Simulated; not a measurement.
**Zr16N15 (cell with a defect): density, localisation and related maps**

Input file:

```
crystal:
  lattice:
    - [4.5945978683, 4.5945978683, -4.5945978683]
    - [-4.5945978683, -4.5945978683, -4.5945978683]
    - [-4.5945978683, 4.5945978683, 4.5945978683]
  atoms:
    - { symbol: Zr, position: [0.25, 0.25, 0.0] }
    - { symbol: Zr, position: [0.5, 0.0, 0.0] }
    - { symbol: Zr, position: [0.75, 0.75, 0.0] }
    - { symbol: Zr, position: [0.75, 0.25, 0.5] }
    - { symbol: Zr, position: [0.0, 0.25, 0.25] }
    - { symbol: Zr, position: [0.25, 0.0, 0.25] }
    - { symbol: Zr, position: [0.5, 0.75, 0.25] }
    - { symbol: Zr, position: [0.75, 0.5, 0.25] }
    - { symbol: Zr, position: [0.0, 0.5, 0.0] }
    - { symbol: Zr, position: [0.5, 0.25, 0.75] }
    - { symbol: Zr, position: [0.75, 0.0, 0.75] }
    - { symbol: Zr, position: [0.0, 0.0, 0.5] }
    - { symbol: Zr, position: [0.25, 0.75, 0.5] }
    - { symbol: Zr, position: [0.5, 0.5, 0.5] }
    - { symbol: Zr, position: [0.0, 0.75, 0.75] }
    - { symbol: Zr, position: [0.25, 0.5, 0.75] }
    - { symbol: "N", position: [0.5, 0.25, 0.25] }
    - { symbol: "N", position: [0.75, 0.0, 0.25] }
    - { symbol: "N", position: [0.75, 0.5, 0.75] }
    - { symbol: "N", position: [0.0, 0.5, 0.5] }
    - { symbol: "N", position: [0.25, 0.25, 0.5] }
    - { symbol: "N", position: [0.5, 0.0, 0.5] }
    - { symbol: "N", position: [0.75, 0.75, 0.5] }
    - { symbol: "N", position: [0.0, 0.75, 0.25] }
    - { symbol: "N", position: [0.5, 0.5, 0.0] }
    - { symbol: "N", position: [0.75, 0.25, 0.0] }
    - { symbol: "N", position: [0.0, 0.25, 0.75] }
    - { symbol: "N", position: [0.25, 1.0, 0.75] }
    - { symbol: "N", position: [0.5, 0.75, 0.75] }
    - { symbol: "N", position: [0.0, 0.0, 0.0] }
    - { symbol: "N", position: [0.25, 0.75, 0.0] }
basis:
  ecutwfc: 420
  xc_grid: 2
kpoints:
  mp_grid: { grid: [4, 4, 4], shift: [0.5, 0.5, 0.5] }
hamiltonian:
  xc: pbe
scf:
  occupations: { method: gaussian, width: 0.1 }
output:
  forces: true
  stress: false
  eigenvalues: true
  write_density: true
  write_potential: true
  elf: true
  volumetric_format: npy
relax:
  adjacent_minimum: "off"
  f_tol: 0.025
  max_steps: 45
```

Command:

```sh
dft run input.yaml --threads 4 --pin off --max-ram 10240MiB --backend cpu --events-out ev --progress --plain --runs-dir out
```

The fields are those of the run's last geometry, not of the input's.

Computed without spin polarisation.

The calculation used DFT PBE, scalar-relativistic, plane waves, PAW.

The density is the valence pseudo-density of a PAW calculation; it isn't the true density close to the nuclei.

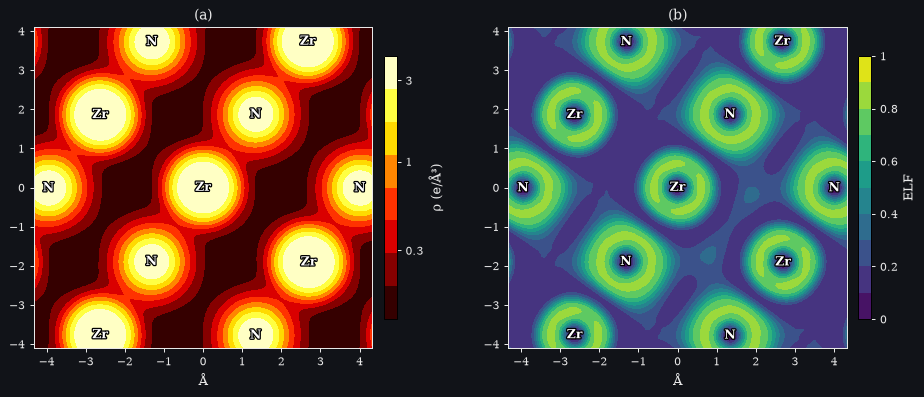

Figure 1. (a) valence electron density; (b) electron localisation function on the (100) plane of the calculation cell.

Question: Interpret the plot.

Answer: The section cuts through Zr and N sites.
Zr–N (2.31 Å): ρ at the midpoint is about 0.44 e/Å³; the ELF peaks at about 0.80 in the valence shell of N, 0.7 Å from its nucleus, and drops to about 0.15 between the two atoms: no shared electron pair shows on this line.
Between the atoms the lowest density in this plane is 0.12 e/Å³.
The features right at Zr lie inside the PAW spheres, where the map follows smoothed inner orbitals and isn't to be read closely.

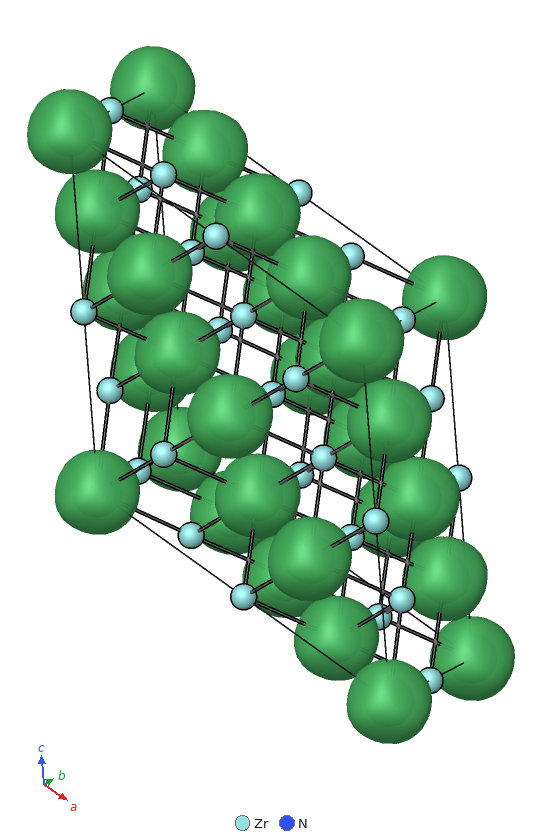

Figure 2. Isosurface of the electron localisation function at 0.75 (green), seen slightly off an axis. Core shells and regions of very low density are left out. Sticks mark near contacts.

Question: Identify the bonds, lone pairs and shells in this picture.

Answer: At this value the surface marks out 15 regions wrapped around N (the valence shell of each), counted in one cell of 31 atoms. Any copies at cell faces, edges or corners count once. Profiles from the grid: Zr–N (2.26 Å): the ELF peaks at about 0.80 in the valence shell of N, 0.6 Å from its nucleus, and drops to about 0.20 between the two atoms (no shared electron pair shows on this line).

Question: Does the calculation make it a metal, or give it a gap?

Answer: It has no gap at the Fermi level at this level of theory.

Run time: the PBE relaxation behind this (31 atoms in its input) took 42 s (wall time) on 4 threads of Intel Xeon Platinum 8259CL (Skylake/Cascade Lake), with a peak memory of 1.7 GiB. The host was shared, so the time is rough. The program was a development build.
